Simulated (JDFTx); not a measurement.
# SnAs: geometry relaxation (part 1 of 2)

The run: geometry relaxation of SnAs (Fm-3m, 2 atoms in the cell). Method and program: Kohn-Sham DFT of a periodic cell, PBE with D3, PseudoDojo-SR-PBE-0.5-standard, no spin polarisation (JDFTx 1.7.0 (patched build)).

The structure derives from an entry of the Crystallography Open Database.

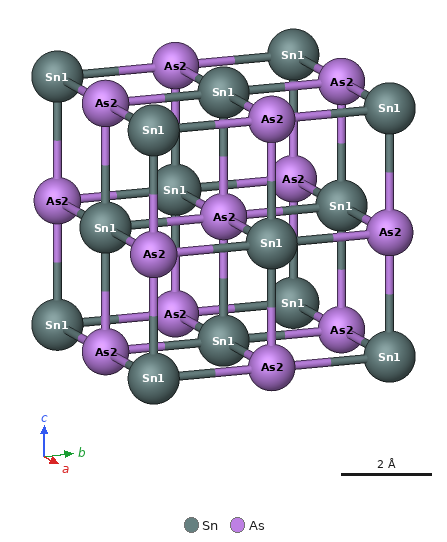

Figure 1. The structure as given in the input (ball-and-stick view of the cell 4 times as large as that of the calculation, set on its symmetry axes, seen slightly off an axis; atoms are numbered from 1 in the order of the input). Near neighbours in the crystal (not all of them lie inside the picture): Sn has 6 As at 2.84 Å; As has 6 Sn at 2.84 Å.

### Input file
```
lattice \
    0.0000000000     2.8405000000     2.8405000000 \
    2.8405000000     0.0000000000     2.8405000000 \
    2.8405000000     2.8405000000     0.0000000000
latt-scale 1.889726124626 1.889726124626 1.889726124626
coords-type Lattice
ion Sn     0.0000000000     0.0000000000     0.0000000000 1
ion As     0.5000000000     0.5000000000     0.5000000000 1

ion-species pseudo/Sn.upf
ion-species pseudo/As.upf
elec-cutoff 42 336
elec-ex-corr gga-PBE
van-der-waals D3
kpoint-folding 8 8 8
elec-smearing Fermi 0.0018374661
elec-n-bands 21
electronic-SCF nIterations 100 energyDiffThreshold 1e-09
electronic-minimize nIterations 30 energyDiffThreshold 1e-7
forces-output-coords Cartesian
lattice-minimize nIterations 40 energyDiffThreshold 1e-6

dump-name run.$VAR
dump End Ecomponents EigStats BandEigs Kpoints Forces Stress ElecDensity Dtot KEdensity
```

Hardware: 1 thread of Intel Xeon @ 2.90GHz (Ice Lake), 16 GiB of memory available, shared host.

Launch command:
```bash
jdftx -c 1 -i SnAs.in -o SnAs.out
```

### Log
```
*************** JDFTx 1.7.0 (patched build) ***************

Input parsed successfully to the following command list (including defaults):
[... the input with its defaults ...]

---------- Setting up symmetries ----------

Found 48 point-group symmetries of the bravais lattice
Found 48 space-group symmetries with basis
Applied RMS atom displacement 0 bohrs to make symmetries exact.

---------- Initializing the Grid ----------
R =
[            0      5.36777      5.36777  ]
[      5.36777            0      5.36777  ]
[      5.36777      5.36777            0  ]
unit cell volume = 309.322
G =
[   -0.58527    0.58527    0.58527  ]
[    0.58527   -0.58527    0.58527  ]
[    0.58527    0.58527   -0.58527  ]
Minimum fftbox size, Smin = [  64  64  64  ]
Chosen fftbox size, S = [  64  64  64  ]

---------- Initializing tighter grid for wavefunction operations ----------
R =
[            0      5.36777      5.36777  ]
[      5.36777            0      5.36777  ]
[      5.36777      5.36777            0  ]
unit cell volume = 309.322
G =
[   -0.58527    0.58527    0.58527  ]
[    0.58527   -0.58527    0.58527  ]
[    0.58527    0.58527   -0.58527  ]
Minimum fftbox size, Smin = [  48  48  48  ]
Chosen fftbox size, S = [  48  48  48  ]

---------- Exchange Correlation functional ----------
Initalized PBE GGA exchange.
Initalized PBE GGA correlation.

---------- Setting up pseudopotentials ----------
Width of ionic core gaussian charges (only for fluid interactions / plotting) set to 0

Reading pseudopotential file 'pseudo/Sn.upf':
  'Sn' pseudopotential, 'PBE' functional
  Generated using ONCVPSP code by D. R. Hamann
  14 valence electrons, 3 orbitals, 6 projectors, 1001 radial grid points, with lMax = 2
    4D    l: 2   occupation: 10.0   eigenvalue: -0.949566
    5S    l: 0   occupation:  2.0   eigenvalue: -0.387678
    5P    l: 1   occupation:  2.0   eigenvalue: -0.135764
  Core radius for overlap checks: 2.33 bohrs.

Reading pseudopotential file 'pseudo/As.upf':
  'As' pseudopotential, 'PBE' functional
  Generated using ONCVPSP code by D. R. Hamann
  15 valence electrons, 3 orbitals, 6 projectors, 1001 radial grid points, with lMax = 2
    3D    l: 2   occupation: 10.0   eigenvalue: -1.493697
    4S    l: 0   occupation:  2.0   eigenvalue: -0.532653
    4P    l: 1   occupation:  3.0   eigenvalue: -0.190913
  Core radius for overlap checks: 1.74 bohrs.

Initialized 2 species with 2 total atoms.

Folded 1 k-points by 8x8x8 to 512 k-points.

---------- Setting up k-points, bands, fillings ----------
Reduced to 29 k-points under symmetry.
Computing the number of bands and number of electrons
Calculating initial fillings.
nElectrons:  29.000000   nBands: 21   nStates: 29

----- Setting up reduced wavefunction bases (one per k-point) -----
average nbasis = 4020.869 , ideal nbasis = 4021.415

Initializing DFT-D3 calculator:
	Parameters set for gga-PBE functional
	s6:  1.000  s_r6:  1.217
	s8:  0.722  s_r8:  1.000
	Per-atom parameters loaded for:
	Sn:  sqrtQ[a0]:  6.468  Rcov[a0]:  2.381  CN: [ 0.00 0.95 1.95 2.93 3.91 ]
	As:  sqrtQ[a0]:  5.067  Rcov[a0]:  2.173  CN: [ 0.00 0.99 1.98 2.97 ]

---------- Setting up ewald sum ----------
Optimum gaussian width for ewald sums = 2.437947 bohr.
Real space sum over 1331 unit cells with max indices [  5  5  5  ]
Reciprocal space sum over 2197 terms with max indices [  6  6  6  ]

Computing DFT-D3 correction:
# coordination-number Sn 6.229
# coordination-number As 5.669
# diagonal-C6 Sn 336.10
# diagonal-C6 As 224.29
EvdW_6 =   -0.007678
EvdW_8 =   -0.009858

---------- Allocating electronic variables ----------
Initializing wave functions:  linear combination of atomic orbitals
Note: number of bands (21) exceeds available atomic orbitals (18)
Sn pseudo-atom occupations:   s ( 2 )  p ( 2 )  d ( 10 )
As pseudo-atom occupations:   s ( 2 )  p ( 3 )  d ( 10 )
	FillingsUpdate:  mu: +0.448137787  nElectrons: 29.000000
LCAOMinimize: Iter:   0  F: -163.6333589619293321  |grad|_K:  1.476e-03  alpha:  1.000e+00
	FillingsUpdate:  mu: +0.446430918  nElectrons: 29.000000
LCAOMinimize: Iter:   1  F: -163.6399813282997400  |grad|_K:  1.357e-04  alpha:  4.336e-01  linmin: -2.042e-01  cgtest:  9.837e-01
LCAOMinimize: Encountered beta<0, resetting CG.
[... 4 lines of inner loops ...]
LCAOMinimize: Encountered beta<0, resetting CG.
	FillingsUpdate:  mu: +0.446629580  nElectrons: 29.000000
LCAOMinimize: Iter:   4  F: -163.6400378905501611  |grad|_K:  1.910e-07  alpha:  6.009e-01  linmin: -1.227e-04  cgtest:  9.790e-04
LCAOMinimize: Converged (|Delta F|<1.000000e-06 for 2 iters).

--------- Lattice Minimization ---------

Computing DFT-D3 correction:
# coordination-number Sn 6.229
# coordination-number As 5.669
# diagonal-C6 Sn 336.10
# diagonal-C6 As 224.29
EvdW_6 =   -0.007678
EvdW_8 =   -0.009858

-------- Electronic minimization -----------
Will mix electronic density at each iteration.
	FillingsUpdate:  mu: +0.446629580  nElectrons: 29.000000
	FillingsUpdate:  mu: +0.430380407  nElectrons: 29.000000
SCF: Cycle:  0   F: -163.682584376925178   dF: -4.255e-02   |Residual|: 2.803e-02   |deigs|: 1.714e-01
	FillingsUpdate:  mu: +0.429784169  nElectrons: 29.000000
SCF: Cycle:  1   F: -163.683676826532462   dF: -1.092e-03   |Residual|: 1.419e-02   |deigs|: 7.663e-03
	FillingsUpdate:  mu: +0.429659881  nElectrons: 29.000000
SCF: Cycle:  2   F: -163.683752492528725   dF: -7.567e-05   |Residual|: 4.442e-03   |deigs|: 3.316e-03
	FillingsUpdate:  mu: +0.429800006  nElectrons: 29.000000
SCF: Cycle:  3   F: -163.683758850139839   dF: -6.358e-06   |Residual|: 9.088e-04   |deigs|: 5.471e-04
	FillingsUpdate:  mu: +0.429863761  nElectrons: 29.000000
SCF: Cycle:  4   F: -163.683759497038608   dF: -6.469e-07   |Residual|: 2.673e-04   |deigs|: 1.223e-04
	FillingsUpdate:  mu: +0.429896349  nElectrons: 29.000000
SCF: Cycle:  5   F: -163.683759790872273   dF: -2.938e-07   |Residual|: 9.956e-05   |deigs|: 1.139e-04
	FillingsUpdate:  mu: +0.429902437  nElectrons: 29.000000
SCF: Cycle:  6   F: -163.683759824276223   dF: -3.340e-08   |Residual|: 2.982e-05   |deigs|: 2.163e-05
	FillingsUpdate:  mu: +0.429903098  nElectrons: 29.000000
SCF: Cycle:  7   F: -163.683759842468845   dF: -1.819e-08   |Residual|: 9.852e-06   |deigs|: 3.420e-05
	FillingsUpdate:  mu: +0.429903159  nElectrons: 29.000000
SCF: Cycle:  8   F: -163.683759845703378   dF: -3.235e-09   |Residual|: 6.037e-06   |deigs|: 1.865e-05
	FillingsUpdate:  mu: +0.429903110  nElectrons: 29.000000
SCF: Cycle:  9   F: -163.683759847536976   dF: -1.834e-09   |Residual|: 1.328e-06   |deigs|: 3.078e-05
	FillingsUpdate:  mu: +0.429903098  nElectrons: 29.000000
SCF: Cycle: 10   F: -163.683759847887586   dF: -3.506e-10   |Residual|: 7.016e-07   |deigs|: 1.560e-05
	FillingsUpdate:  mu: +0.429903088  nElectrons: 29.000000
SCF: Cycle: 11   F: -163.683759848071958   dF: -1.844e-10   |Residual|: 2.948e-07   |deigs|: 2.910e-05
SCF: Converged (|Delta E|<1.000000e-09 for 2 iters).

Setting wave functions to eigenvectors of Hamiltonian

Computing DFT-D3 correction:
# coordination-number Sn 6.229
# coordination-number As 5.669
# diagonal-C6 Sn 336.10
# diagonal-C6 As 224.29
EvdW_6 =   -0.007678
EvdW_8 =   -0.009858
# Lattice vectors:
R =
[            0      5.36777      5.36777  ]
[      5.36777            0      5.36777  ]
[      5.36777      5.36777            0  ]
unit cell volume = 309.322

# Strain tensor in Cartesian coordinates:
[            0            0            0  ]
[            0            0            0  ]
[            0            0            0  ]

# Stress tensor in Cartesian coordinates [Eh/a0^3]:
[ -0.000114677            0            0  ]
[            0 -0.000114677            0  ]
[            0            0 -0.000114677  ]

# Ionic positions in lattice coordinates:
ion Sn   0.000000000000000   0.000000000000000   0.000000000000000 1
ion As   0.500000000000000   0.500000000000000   0.500000000000000 1

# Forces in Cartesian coordinates:
force Sn   0.000000000000000  -0.000000000000000   0.000000000000000 1
force As  -0.000000000000000   0.000000000000000   0.000000000000000 1

# Energy components:
   Eewald =     -111.2154607065034781
       EH =       46.2089877803819746
     Eloc =     -122.6333110951867553
      Enl =      -74.6841285836548252
     EvdW =       -0.0175359097197802
      Exc =      -45.8412524694601231
 Exc_core =       21.2099191548407546
       KE =      123.2893720665845905
-------------------------------------
     Etot =     -163.6834097627176448
       TS =        0.0003500853542998
-------------------------------------
        F =     -163.6837598480719578

LatticeMinimize: Iter:   0  F: -163.683759848071958  |grad|_K:  9.085e-03

#--- Lowdin population analysis ---
# oxidation-state Sn +0.307
# oxidation-state As -0.253

Computing DFT-D3 correction:
# coordination-number Sn 6.212
# coordination-number As 5.657
# diagonal-C6 Sn 336.10
# diagonal-C6 As 224.29
EvdW_6 =   -0.007658
EvdW_8 =   -0.009839

-------- Electronic minimization -----------
Will mix electronic density at each iteration.
	FillingsUpdate:  mu: +0.429903088  nElectrons: 29.000000
	FillingsUpdate:  mu: +0.428394379  nElectrons: 29.000000
SCF: Cycle:  0   F: -163.683840049351232   dF: -4.375e-06   |Residual|: 1.937e-04   |deigs|: 1.454e-05
	FillingsUpdate:  mu: +0.428406324  nElectrons: 29.000000
SCF: Cycle:  1   F: -163.683840124698122   dF: -7.535e-08   |Residual|: 8.967e-05   |deigs|: 4.891e-05
	FillingsUpdate:  mu: +0.428417295  nElectrons: 29.000000
SCF: Cycle:  2   F: -163.683840145894266   dF: -2.120e-08   |Residual|: 4.237e-05   |deigs|: 4.113e-05
	FillingsUpdate:  mu: +0.428416932  nElectrons: 29.000000
SCF: Cycle:  3   F: -163.683840148279387   dF: -2.385e-09   |Residual|: 2.467e-05   |deigs|: 6.077e-06
	FillingsUpdate:  mu: +0.428419516  nElectrons: 29.000000
SCF: Cycle:  4   F: -163.683840149039298   dF: -7.599e-10   |Residual|: 5.095e-06   |deigs|: 4.669e-06
	FillingsUpdate:  mu: +0.428419206  nElectrons: 29.000000
SCF: Cycle:  5   F: -163.683840149193770   dF: -1.545e-10   |Residual|: 3.122e-06   |deigs|: 2.512e-06
SCF: Converged (|Delta E|<1.000000e-09 for 2 iters).

Setting wave functions to eigenvectors of Hamiltonian

Computing DFT-D3 correction:
# coordination-number Sn 6.212
# coordination-number As 5.657
# diagonal-C6 Sn 336.10
# diagonal-C6 As 224.29
EvdW_6 =   -0.007658
EvdW_8 =   -0.009839
LatticeMinimize: 	Wolfe criterion not satisfied: alpha: 1  (E-E0)/|gdotd0|: -0.972972  gdotd/gdotd0: 0.946543 (taking cubic step)

Computing DFT-D3 correction:
# coordination-number Sn 6.179
# coordination-number As 5.635
# diagonal-C6 Sn 336.10
# diagonal-C6 As 224.29
EvdW_6 =   -0.007618
EvdW_8 =   -0.009800

-------- Electronic minimization -----------
Will mix electronic density at each iteration.
	FillingsUpdate:  mu: +0.428419206  nElectrons: 29.000000
	FillingsUpdate:  mu: +0.425414276  nElectrons: 29.000000
SCF: Cycle:  0   F: -163.683987418777974   dF: -1.744e-05   |Residual|: 3.905e-04   |deigs|: 1.591e-05
	FillingsUpdate:  mu: +0.425437841  nElectrons: 29.000000
SCF: Cycle:  1   F: -163.683987586449888   dF: -1.677e-07   |Residual|: 1.780e-04   |deigs|: 9.785e-05
	FillingsUpdate:  mu: +0.425459653  nElectrons: 29.000000
SCF: Cycle:  2   F: -163.683987657984886   dF: -7.153e-08   |Residual|: 7.903e-05   |deigs|: 7.891e-05
	FillingsUpdate:  mu: +0.425458567  nElectrons: 29.000000
SCF: Cycle:  3   F: -163.683987665336872   dF: -7.352e-09   |Residual|: 3.017e-05   |deigs|: 1.810e-05
	FillingsUpdate:  mu: +0.425463485  nElectrons: 29.000000
SCF: Cycle:  4   F: -163.683987668140361   dF: -2.803e-09   |Residual|: 1.207e-05   |deigs|: 1.292e-05
	FillingsUpdate:  mu: +0.425463542  nElectrons: 29.000000
SCF: Cycle:  5   F: -163.683987668735966   dF: -5.956e-10   |Residual|: 3.294e-06   |deigs|: 2.382e-06
	FillingsUpdate:  mu: +0.425464053  nElectrons: 29.000000
SCF: Cycle:  6   F: -163.683987668961208   dF: -2.252e-10   |Residual|: 3.969e-06   |deigs|: 6.670e-06
SCF: Converged (|Delta E|<1.000000e-09 for 2 iters).

Setting wave functions to eigenvectors of Hamiltonian

Computing DFT-D3 correction:
# coordination-number Sn 6.179
# coordination-number As 5.635
# diagonal-C6 Sn 336.10
# diagonal-C6 As 224.29
EvdW_6 =   -0.007618
EvdW_8 =   -0.009800
# Lattice vectors:
R =
[            0      5.38026      5.38026  ]
[      5.38026            0      5.38026  ]
[      5.38026      5.38026            0  ]
unit cell volume = 311.487

# Strain tensor in Cartesian coordinates:
[   0.00232787            0            0  ]
[            0   0.00232787            0  ]
[            0            0   0.00232787  ]

# Stress tensor in Cartesian coordinates [Eh/a0^3]:
[ -9.59943e-05            0            0  ]
[            0 -9.59943e-05            0  ]
[            0            0 -9.59943e-05  ]

# Ionic positions in lattice coordinates:
ion Sn   0.000000000000000   0.000000000000000  -0.000000000000000 1
ion As   0.500000000000000   0.500000000000000   0.500000000000000 1

# Forces in Cartesian coordinates:
force Sn  -0.000000000000000  -0.000000000000000   0.000000000000000 1
force As   0.000000000000000   0.000000000000000  -0.000000000000000 1

# Energy components:
   Eewald =     -110.9571668008147469
       EH =       46.3558954587689342
     Eloc =     -123.0335072228374287
      Enl =      -74.6863798431848096
     EvdW =       -0.0174186207911895
      Exc =      -45.8370065271148306
 Exc_core =       21.2099194895257668
       KE =      123.2820273692265829
-------------------------------------
     Etot =     -163.6836366972217434
       TS =        0.0003509717394732
-------------------------------------
        F =     -163.6839876689612083

LatticeMinimize: Iter:   1  F: -163.683987668961208  |grad|_K:  7.658e-03  alpha:  3.000e+00  linmin: -1.000e+00

#--- Lowdin population analysis ---
# oxidation-state Sn +0.307
# oxidation-state As -0.254

Computing DFT-D3 correction:
# coordination-number Sn 5.918
# coordination-number As 5.452
# diagonal-C6 Sn 336.10
# diagonal-C6 As 224.29
EvdW_6 =   -0.007315
EvdW_8 =   -0.009509

-------- Electronic minimization -----------
Will mix electronic density at each iteration.
	FillingsUpdate:  mu: +0.425464053  nElectrons: 29.000000
	FillingsUpdate:  mu: +0.402479150  nElectrons: 29.000000
SCF: Cycle:  0   F: -163.684545497575897   dF: -9.437e-04   |Residual|: 2.966e-03   |deigs|: 2.985e-04
	FillingsUpdate:  mu: +0.402655458  nElectrons: 29.000000
SCF: Cycle:  1   F: -163.684556606091434   dF: -1.111e-05   |Residual|: 1.298e-03   |deigs|: 7.525e-04
	FillingsUpdate:  mu: +0.402811107  nElectrons: 29.000000
SCF: Cycle:  2   F: -163.684559265795599   dF: -2.660e-06   |Residual|: 5.702e-04   |deigs|: 5.662e-04
	FillingsUpdate:  mu: +0.402823872  nElectrons: 29.000000
SCF: Cycle:  3   F: -163.684559436819995   dF: -1.710e-07   |Residual|: 2.032e-04   |deigs|: 1.029e-04
	FillingsUpdate:  mu: +0.402852765  nElectrons: 29.000000
SCF: Cycle:  4   F: -163.684559528429901   dF: -9.161e-08   |Residual|: 6.470e-05   |deigs|: 9.195e-05
	FillingsUpdate:  mu: +0.402853228  nElectrons: 29.000000
SCF: Cycle:  5   F: -163.684559546143731   dF: -1.771e-08   |Residual|: 2.401e-05   |deigs|: 1.095e-05
	FillingsUpdate:  mu: +0.402854896  nElectrons: 29.000000
SCF: Cycle:  6   F: -163.684559552811322   dF: -6.668e-09   |Residual|: 1.825e-05   |deigs|: 2.196e-06
	FillingsUpdate:  mu: +0.402854319  nElectrons: 29.000000
SCF: Cycle:  7   F: -163.684559554782396   dF: -1.971e-09   |Residual|: 4.663e-06   |deigs|: 5.914e-06
	FillingsUpdate:  mu: +0.402854624  nElectrons: 29.000000
SCF: Cycle:  8   F: -163.684559555791026   dF: -1.009e-09   |Residual|: 1.293e-06   |deigs|: 1.659e-06
	FillingsUpdate:  mu: +0.402854724  nElectrons: 29.000000
SCF: Cycle:  9   F: -163.684559556049550   dF: -2.585e-10   |Residual|: 1.086e-06   |deigs|: 5.145e-07
	FillingsUpdate:  mu: +0.402854722  nElectrons: 29.000000
SCF: Cycle: 10   F: -163.684559556193591   dF: -1.440e-10   |Residual|: 3.561e-07   |deigs|: 1.630e-06
SCF: Converged (|Delta E|<1.000000e-09 for 2 iters).

Setting wave functions to eigenvectors of Hamiltonian
```
